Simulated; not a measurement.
HfGeTe: band-structure calculation (part 1 of 2)

- system: HfGeTe (P4/nmm, 6 atoms in the cell)
- method: DFT, r2SCAN, PAW with the program's default frozen-core files, scalar-relativistic, no spin polarisation

The structure derives from a Materials Project entry. It belongs to a series of runs on one base structure; here: PAW files in place of LAPW. Figures and captions count atoms from 1; the log counts them from 0 in places.

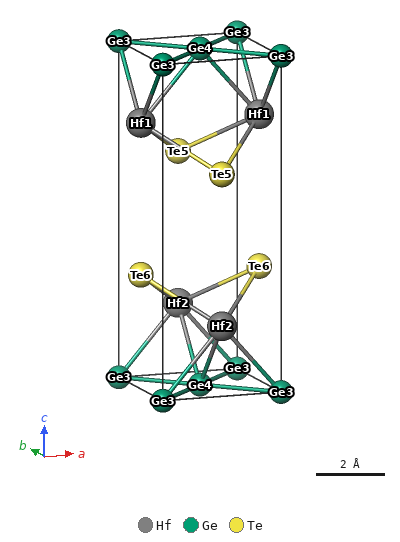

*The structure as given in the input (ball-and-stick view of the cell of the calculation, seen slightly off an axis; atoms are numbered from 1 in the order of the input).*

Near neighbours in the crystal (not all of them lie inside the picture): Hf has 4 Ge at 2.82 Å and 4 Te at 2.96 Å; Ge has 4 Ge at 2.64 Å and 4 Hf at 2.82 Å; Te has 4 Hf at 2.96 Å.

Key numbers:

- outcome: converged
- space group (tolerance 0.01 Å): P4/nmm (129)
- electrons treated: 112
- free energy: −54066.1399 eV
- Fermi energy: 13.565 eV
- pressure: 0.34 GPa
- field gradient V_zz (10²¹ V/m²): Hf 4.07, Hf 4.07, Ge −16.91, Ge −16.91, Te −6.04, Te −6.04
- electronic character: metal
- largest force (length of the vector): 0.084 eV/Å
- hardware: 2 threads of Arm Neoverse V1, 24 GiB of memory available, shared host
- wall time: 92 s (CPU time 3 min)
- peak memory: 1.3 GiB

Remarks:

Warnings of the run: the field gradients leave out spin–orbit coupling. Spin–orbit coupling is left out, which matters for Hf.

Input:
```yaml
crystal:
  lattice:
    - [3.73304962, 0.0, 0.0]
    - [0.0, 3.73304962, 0.0]
    - [0.0, 0.0, 10.14498211]
  atoms:
    - { symbol: Hf, position: [0.0, 0.5, 0.79158909] }
    - { symbol: Hf, position: [0.5, 0.0, 0.20841091] }
    - { symbol: Ge, position: [0.0, 0.0, 0.0] }
    - { symbol: Ge, position: [0.5, 0.5, 0.0] }
    - { symbol: Te, position: [0.5, 0.0, 0.6602042] }
    - { symbol: Te, position: [0.0, 0.5, 0.3397958] }
kpoints:
  mp_grid: { grid: [9, 9, 4] }
  band_path:
    path:
      - [0.0, 0.0, 0.0]
      - [0.0, 0.5, 0.0]
      - [0.5, 0.5, 0.0]
      - [0.0, 0.0, 0.0]
      - [0.0, 0.0, 0.5]
      - [0.0, 0.5, 0.5]
      - [0.5, 0.5, 0.5]
      - [0.0, 0.0, 0.5]
      - [0.0, 0.5, 0.0]
    npoints: 14
scf:
  occupations: { method: fermi_dirac, width: 0.05 }
hamiltonian:
  xc: r2scan
  pseudopotentials: { kind: paw }
output:
  forces: true
  stress: true
  eigenvalues: true
  efg: { contact_densities: true }
  populations: true
  bader: true
  dos: { projected: true, de: 0.2, e_range: [-14, 8] }
  write_density: true
  write_potential: true
  elf: true
  volumetric_format: npy
```

Run as:
```bash
dft run input.yaml --threads 2 --pin off --max-ram 6144MiB --backend cpu --events-out ev --progress --plain --runs-dir out
```

The program's output:
```
Te, Hf: output.efg is read without spin–orbit coupling, which moves field gradients at and beside such atoms by some per cent and up to a factor of two; PAW files take it under magnetization.noncollinear and magnetization.spin_orbit
Engine: dft, aarch64-unknown-linux-gnu
Pseudopotentials: kind: paw
Pseudopotential: Hf, paw, valence charge 26, recommended cutoff 500 eV (meta_gga), Hf.paw
Pseudopotential: Ge, paw, valence charge 14, recommended cutoff 500 eV (meta_gga), Ge.paw
Pseudopotential: Te, paw, valence charge 16, recommended cutoff 500 eV (meta_gga), Te.paw
Functional definition: r2SCAN
  parameter k0 = 0.174
  parameter k1 = 0.065
  parameter a1 = 4.9479
  exchange = r2scan_x(k0 = k0, k1 = k1, a1 = a1)
  correlation = r2scan_c
Crystal: 6 atoms, lattice volume = 141.377 Å³
Basis set: ecut = 500 eV, 3597 PW (Γ), exchange–correlation on 120×120×300 points (64 copies of the dense FFT grid, shifted against one another)
Bands: 68, of which v1, the nominal top of the filled ones, is band 56 counted from 1 (55 counted from 0)
Symmetry: 16 space group operations
Space group: P4/nmm (ITA 129), of the structure as read, at distance tolerance 5.2e-5 Å
k-points: 45 of 324
Non-local potential: Hf, projectors of the file, l = 0: 3, l = 1: 2, l = 2: 2, l = 3: 3
Non-local potential: Ge, projectors of the file, l = 0: 2, l = 1: 2, l = 2: 3, l = 3: 1
Non-local potential: Te, projectors of the file, l = 0: 2, l = 1: 2, l = 2: 2, l = 3: 2
PAW form: soft (Blöchl's): semilocal exchange-correlation on the pseudo side does not see the compensation charge
PAW frozen core: Hf, regenerated for the run's functional (the file was generated under x = pbe(κ = 0.804, μ = 0.2195149727645171), c = pbe(β = 0.06672455060314922))
PAW frozen core: Ge, regenerated for the run's functional (the file was generated under x = pbe(κ = 0.804, μ = 0.2195149727645171), c = pbe(β = 0.06672455060314922))
PAW frozen core: Te, regenerated for the run's functional (the file was generated under x = pbe(κ = 0.804, μ = 0.2195149727645171), c = pbe(β = 0.06672455060314922))
PAW one-centre angular grid: Hf, 974 points (default); XC on 160 Gauss nodes
PAW one-centre angular grid: Ge, 590 points (default); XC on 160 Gauss nodes
PAW one-centre angular grid: Te, 590 points (default); XC on 160 Gauss nodes
Initial density: superposition of atomic densities (neutral atoms: chi_scale 0, normalization atom), corrected by the library's trained network
Initial wavefunctions: pseudopotential atomic-orbital guess
Functional: x = r2scan, c = r2scan; τ floored in thin density (d = 2e-4 eV/Å³)
SCF iter   1: F=—  HF=-54066.066132 eV  |F-HF|=—  |Δ(HF+E_count)|=         —  Δρ=6.55e-3  dr2=5.50e-2  dr2_τ=7.15e-2  ethr=1.77e-3  ⟨swp⟩=6.0  Hψ=10272  notcnv=0  defer=22
preconditioner: auto → LDOS  [metal: Δε(μ)=0.105 eV  Ē_g=16.792 eV  σ=0.050 eV  W_gap=0.44  n_scr=48 (ndim 8)  ℏωp=27.2 eV  f_vac=0.057  D(μ)=1.39/eV (n_scr^D=4)  β→1.0]
SCF iter   2: F=—  HF=-54066.220521 eV  |F-HF|=—  |Δ(HF+E_count)|=   1.54e-1  Δρ=6.30e-3  dr2=4.60e-2  dr2_τ=5.88e-3  ethr=4.91e-5  ⟨swp⟩=3.0  Hψ=7354  notcnv=0  defer=153
SCF iter   3: F=—  HF=-54066.141668 eV  |F-HF|=—  |Δ(HF+E_count)|=   7.89e-2  Δρ=1.48e-3  dr2=4.92e-3  dr2_τ=8.36e-4  ethr=4.11e-5  ⟨swp⟩=3.0  Hψ=6534  notcnv=0  defer=153
SCF iter   4: F=—  HF=-54066.140022 eV  |F-HF|=—  |Δ(HF+E_count)|=   1.65e-3  Δρ=5.12e-4  dr2=7.66e-4  dr2_τ=3.28e-5  ethr=4.39e-6  ⟨swp⟩=2.0  Hψ=5439  notcnv=0  defer=153
SCF iter   5: F=—  HF=-54066.139871 eV  |F-HF|=—  |Δ(HF+E_count)|=   1.51e-4  Δρ=1.15e-4  dr2=1.94e-5  dr2_τ=7.45e-7  ethr=6.84e-7  ⟨swp⟩=2.0  Hψ=4622  notcnv=0  defer=153
SCF iter   6: F=—  HF=-54066.139871 eV  |F-HF|=—  |Δ(HF+E_count)|=  4.00e-10  Δρ=2.30e-5  dr2=6.53e-7  dr2_τ=7.16e-8  ethr=1.73e-8  ⟨swp⟩=2.0  Hψ=5473  notcnv=0  defer=153
SCF iter   7: F=-54066.139871 eV  HF=-54066.139871 eV  |F-HF|=5.80e-8  |Δ(HF+E_count)|=   2.73e-7  Δρ=7.15e-6  dr2=5.45e-8  dr2_τ=2.09e-9  ethr=8.93e-11  ⟨swp⟩=14.9  Hψ=23760  notcnv=0
SCF 1 converged in 7 iterations: F = -54066.139871 eV  dr2 = 5.45e-8
  Residual-converged pass: ⟨swp⟩=1.0  Hψ=3240  notcnv=0  max |occ|·‖R‖ = 7.1e-9 eV (tolerance 1.0e-8 eV)  dr2=5.45e-8  dr2_τ=2.09e-9  dr2_onsite=7.00e-9  max |Δocc| = 1.6e-11
  greatest PAW one-centre occupation: 0.998 electrons in one spin orbital (limit 2), on the Hf atom at site 1 (counted from 0), in its partial waves of l = 3
```

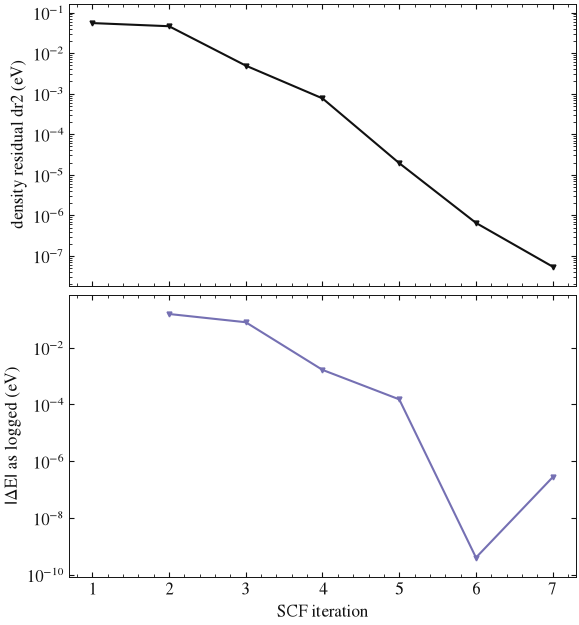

*Convergence of the self-consistent field: density residual dr2 and size of the energy change against the SCF iteration.*

The residual falls at every step.

```
NSCF: frozen V_eff on 113 k-points
SCF converged after 7 iterations
Free energy (F): -54066.139871 eV
Harris-Foulkes:  -54066.139871 eV  (|F-HF|=5.80e-8)
Internal energy: -54066.128833 eV  (E = F + TS)
E sigma→0 (E₀):  -54066.134352 eV
Entropy (-TS):   -0.011038 eV (-1.840 meV/atom)
Fermi energy:    13.564683 eV
--- Per-component energies (eV) ---
  E_band       = -880.005468
  E_kinetic    = 1431.347772
  E_local      = -21698.179247  (includes V_loc(G=0)·N_el)
  E_nonlocal   = -2278.741911
  E_hartree    = 10573.904378
  E_xc         = -936.997495
  E_vxc        = -947.707335  (∫ρ·V_xc dr)
  E_paw        = -27342.389719  (= ΣΔE_a)
  E_vpaw       = 1415.627226  (= ΣTr[D̂ρ^β])
  E_aug_tail   = -0.000041  (compensation charges beyond the density's cutoff)
  E_vtau       = 49.852884  (kinetic-family band-sum trace: ∫τ·v_τ [+ j·A + Jᵃ·Aᵃ] dr)
  E_ewald      = -13814.113792
  E_core_change = -0.958777  (= ΣΔE_core)
  E_smearing   = -0.011038  (= −TS)
  E_closure    = -0.000000  (closes the sum)
  Σ components = -54066.139871   (vs F -54066.139871, Δ=0.00e0)
--- Forces (eV/Å), atoms counted from 1 ---
  atom   1  Hf     0.00000000     0.00000000    -0.08368084
  atom   2  Hf     0.00000000     0.00000000     0.08368084
  atom   3  Ge     0.00000000     0.00000000     0.00000000
  atom   4  Ge     0.00000000     0.00000000     0.00000000
  atom   5  Te     0.00000000     0.00000000    -0.03130769
  atom   6  Te     0.00000000     0.00000000     0.03130769
  max |Σ_I F_I| component: 0.00e0 eV/Å
--- Stress (GPa, compression-positive) ---
        0.142609       0.000000       0.000000
        0.000000       0.142609       0.000000
        0.000000       0.000000       0.732209
  P = ⅓ Tr σ = 0.3391 GPa (3.391 kbar)
--- PAW observables at the nuclei: V_zz in 10²¹ V/m², potentials from the cell's mean, atoms counted from 1 ---
  atom   1  Hf V_zz =    +4.069644   η = 0.0000   by run symmetry: allowed
            electrostatic potential = -14178.582995 V   contact ρ = 7525004.318100 e/Å³
  atom   2  Hf V_zz =    +4.069644   η = 0.0000   by run symmetry: allowed
            electrostatic potential = -14178.582995 V   contact ρ = 7525004.318100 e/Å³
  atom   3  Ge V_zz =   -16.913222   η = 0.0000   by run symmetry: allowed
            electrostatic potential = -4327.760973 V   contact ρ = 210067.325242 e/Å³
  atom   4  Ge V_zz =   -16.913222   η = 0.0000   by run symmetry: allowed
            electrostatic potential = -4327.760973 V   contact ρ = 210067.325242 e/Å³
  atom   5  Te V_zz =    -6.042809   η = 0.0000   by run symmetry: allowed
            electrostatic potential = -8652.095865 V   contact ρ = 1467807.492158 e/Å³
  atom   6  Te V_zz =    -6.042809   η = 0.0000   by run symmetry: allowed
            electrostatic potential = -8652.095865 V   contact ρ = 1467807.492158 e/Å³
--- Band table (eV; the first three rows and the last of 45) ---
  k-point 0: bands = ["-50.8497", "-50.8496", "-24.0272", "-24.0268", "-24.0171", "-24.0168", "-23.9903", "-23.9903", "-23.9890", "-23.9890", "-23.9788", "-23.9788", "-18.9140", "-18.9059", "-18.7996", "-18.7996", "-18.7992", "-18.7992", "-11.6107", "-11.5001", "-11.3538", "-11.3415", "-11.3415", "-11.2854", "-11.2442", "-11.2442", "-11.1915", "-11.1866", "0.2205", "0.6509", "0.6961", "0.7010", "0.7010", "0.7016", "0.7028", "0.7028", "0.7038", "0.7121", "0.7122", "0.7142", "0.7142", "0.7147", "0.7147", "1.1359", "1.5372", "8.3041", "8.9277", "9.5911", "10.6931", "10.6931", "11.6940", "12.1042", "12.1295", "12.1295", "12.2013", "12.2013", "14.3647", "15.2094", "15.7872", "15.8130", "15.8789", "16.0417", "16.0417", "17.4160", "18.4928", "18.5748", "18.5748", "18.8369"]
  k-point 1: bands = ["-50.8497", "-50.8496", "-24.0272", "-24.0268", "-24.0171", "-24.0168", "-23.9903", "-23.9903", "-23.9890", "-23.9890", "-23.9788", "-23.9788", "-18.9140", "-18.9060", "-18.7996", "-18.7996", "-18.7992", "-18.7992", "-11.6107", "-11.5001", "-11.3538", "-11.3415", "-11.3415", "-11.2854", "-11.2442", "-11.2442", "-11.1915", "-11.1866", "0.2739", "0.6336", "0.6965", "0.7010", "0.7010", "0.7016", "0.7028", "0.7028", "0.7038", "0.7121", "0.7122", "0.7143", "0.7143", "0.7147", "0.7147", "0.9631", "1.6929", "7.8628", "9.5917", "9.6368", "10.7005", "10.7005", "11.6895", "11.7363", "11.9795", "11.9795", "12.3573", "12.3573", "14.3834", "15.0229", "15.7623", "15.8138", "15.8781", "16.0009", "16.0009", "17.8105", "18.6370", "18.6370", "18.6691", "18.8135"]
  k-point 2: bands = ["-50.8497", "-50.8496", "-24.0272", "-24.0268", "-24.0171", "-24.0168", "-23.9903", "-23.9903", "-23.9890", "-23.9890", "-23.9788", "-23.9788", "-18.9139", "-18.9060", "-18.7996", "-18.7996", "-18.7992", "-18.7992", "-11.6107", "-11.5001", "-11.3538", "-11.3415", "-11.3415", "-11.2854", "-11.2442", "-11.2442", "-11.1915", "-11.1866", "0.3558", "0.5854", "0.6970", "0.7010", "0.7010", "0.7016", "0.7028", "0.7028", "0.7038", "0.7121", "0.7122", "0.7143", "0.7143", "0.7146", "0.7146", "0.8415", "1.7999", "7.6232", "9.5923", "10.4340", "10.7081", "10.7081", "11.0754", "11.6850", "11.9053", "11.9053", "12.4375", "12.4375", "14.4023", "14.9479", "15.6418", "15.8146", "15.8773", "15.9609", "15.9609", "18.4236", "18.5310", "18.7002", "18.7002", "18.8442"]
  k-point 44: bands = ["-50.8454", "-50.8454", "-24.0348", "-24.0348", "-23.9993", "-23.9993", "-23.9942", "-23.9940", "-23.9924", "-23.9923", "-23.9718", "-23.9718", "-18.8857", "-18.8856", "-18.8771", "-18.8767", "-18.8740", "-18.8737", "-11.4807", "-11.4696", "-11.3766", "-11.3701", "-11.3539", "-11.3510", "-11.2385", "-11.2355", "-11.2042", "-11.1978", "0.6819", "0.6821", "0.6930", "0.6931", "0.6983", "0.6985", "0.6991", "0.6993", "0.7142", "0.7142", "0.7147", "0.7148", "0.7160", "0.7160", "2.5166", "2.5329", "4.8069", "5.2906", "7.6585", "8.2037", "8.8274", "8.9058", "9.1873", "9.2399", "10.8982", "11.1516", "11.4911", "11.4915", "14.6667", "14.6794", "16.8847", "17.0246", "17.0707", "17.0952", "17.9274", "17.9703", "18.1147", "18.1890", "18.4512", "18.5236"]
--- Löwdin populations: 6 sites ---
  site symbol       q [e]
     0     Hf     25.5722
     1     Hf     25.5722
     2     Ge     14.1672
     3     Ge     14.1672
     4     Te     16.1334
     5     Te     16.1334
  spilling = 0.002271 (of n_electrons = 112.000000)
--- Bader charges: 6 sites ---
  site symbol  charge [e]  shift [e]
     0     Hf      1.6645     0.0002
     1     Hf      1.6645     0.0002
     2     Ge     -0.6843     0.0001
     3     Ge     -0.6844     0.0001
     4     Te     -0.9802     0.0002
     5     Te     -0.9802     0.0002
  estimated error of the sums over rays = 6.5e-4 e
```

File bader_charges.tsv:
```
# site	symbol	x_ang	y_ang	z_ang	partial_charge_e	electrons	volume_ang3	relative_density_drop	shared_charge_e	partial_wave_shift_e
# quadrature_error_electrons = 6.5e-4
0	Hf	0.0000	1.8665	8.0307	1.66452	70.33548	14.80	-	1.66452	0.00023
1	Hf	1.8665	0.0000	2.1143	1.66451	70.33549	14.80	-	1.66451	0.00023
2	Ge	0.0000	0.0000	0.0000	-0.68433	32.68433	19.56	-	-0.68433	0.00008
3	Ge	1.8665	1.8665	0.0000	-0.68435	32.68435	19.56	-	-0.68435	0.00008
4	Te	1.8665	0.0000	6.6978	-0.98017	52.98017	36.33	-	-0.98017	0.00015
5	Te	0.0000	1.8665	3.4472	-0.98017	52.98017	36.33	-	-0.98017	0.00015
```

File dos.tsv:
```
# E-E_F[eV]	g_bin_mean(E)[states/eV]	N(E)
# format = dft-dos/2
# fermi_ev = 13.564683
# fermi_mp_grid = 9 9 4
# fermi_mp_shift = 0 0 0
# tetrahedron_fermi_ev = 13.518469
# g_bin_mean(E): the states in a bin one row spacing wide, centred on E, divided by that spacing. States that the method places at a single energy (under output.dos.method: tetrahedron, those of a tetrahedron whose four corners have one energy) are counted whole in the row whose bin holds that energy (on the edge of two bins, in the lower row). The sum of g_bin_mean over a run of rows, times the row spacing, is the number of states from half a spacing under the first of them to half a spacing over the last (a plain sum, not the trapezoid rule).
-14.000000	0.000000e0	5.600000e1
-13.800000	0.000000e0	5.600000e1
-13.600000	0.000000e0	5.600000e1
-13.400000	4.031423e-3	5.600000e1
-13.200000	4.846334e-1	5.602579e1
-13.000000	2.763737e0	5.620152e1
-12.800000	1.379888e2	8.413944e1
-12.600000	1.184138e0	8.436242e1
-12.400000	1.535217e0	8.462951e1
-12.200000	1.731070e0	8.495949e1
-12.000000	2.099623e0	8.533185e1
-11.800000	3.210231e0	8.584002e1
-11.600000	5.066746e0	8.669594e1
-11.400000	3.784671e0	8.761510e1
-11.200000	3.180059e0	8.830116e1
-11.000000	1.556849e0	8.883643e1
-10.800000	7.915255e-1	8.899803e1
-10.600000	1.059037e0	8.915550e1
-10.400000	8.879941e-1	8.939400e1
-10.200000	6.259416e-1	8.953130e1
-10.000000	4.467744e-1	8.963828e1
-9.800000	3.795233e-1	8.971949e1
-9.600000	3.263814e-1	8.979009e1
-9.400000	9.551417e-1	8.993012e1
-9.200000	7.155768e-1	9.008277e1
-9.000000	7.184290e-1	9.022955e1
-8.800000	8.137298e-1	9.037097e1
-8.600000	7.113390e-1	9.052614e1
-8.400000	1.117038e0	9.071756e1
-8.200000	8.278983e-1	9.092959e1
-8.000000	5.757796e-1	9.105257e1
```
